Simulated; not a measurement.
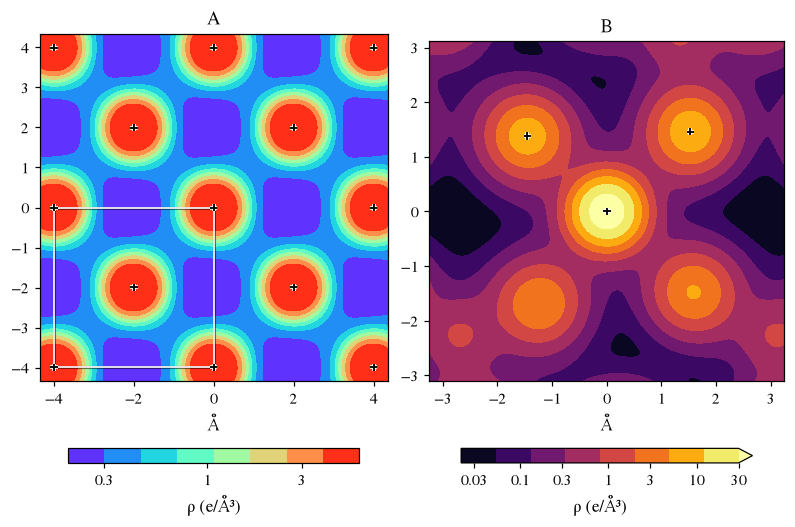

The valence electron density of 2 systems, each on a plane through atoms (crosses mark nuclei in the plane).

The calculation used DFT PBEsol, scalar-relativistic, plane waves, PAW.

System 1: HfO₂, the (111) plane of the conventional cell. Space group P2₁2₁2; a point of a scan over the structure, not its minimum; a cell that goes back to a database of computed crystals (as listed there, or changed since), not necessarily the ambient phase; not relaxed (largest force 1.1 eV/Å); computed pressure about −3 GPa in this cell; PAW files of the earlier set (soft_1).

System 2: W, the (001) plane of the conventional cell. Space group C2/m; a point of a scan over the structure, not its minimum; not relaxed (largest force 1.6 eV/Å); computed pressure about 5 GPa in this cell; PAW files of the earlier set (soft_1).

```
W
1.0
     0.00000   -3.99825    0.00000
     0.00000    0.00000   -3.99825
     3.99825    0.00000    0.00000
W
4
Direct
  0.28031 0.00000 0.23639
  0.78031 0.50000 0.23639
  0.71969 0.00000 0.76361
  0.21969 0.50000 0.76361
```

Which map belongs to which system?

Panel A is system 2, W: the plane holds W. W–W (2.83 Å): ρ at the midpoint is about 0.36 e/Å³. Panel B is system 1, HfO₂: the plane holds Hf and O. Hf–O (2.01 Å): the density is about 0.84 e/Å³ at the midpoint.

Timing: of two timed runs behind this (PBEsol single point; inputs of 2 to 6 atoms), the shorter needed 32 s of wall time and the longer 49 s, on 2 threads of Arm Neoverse N1. Launch command: `dft run input.yaml --threads 2 --pin off --max-ram 4096MiB --backend cpu --events-out ev --progress --plain --runs-dir out`. The hosts were shared with other jobs. The program was a development build.
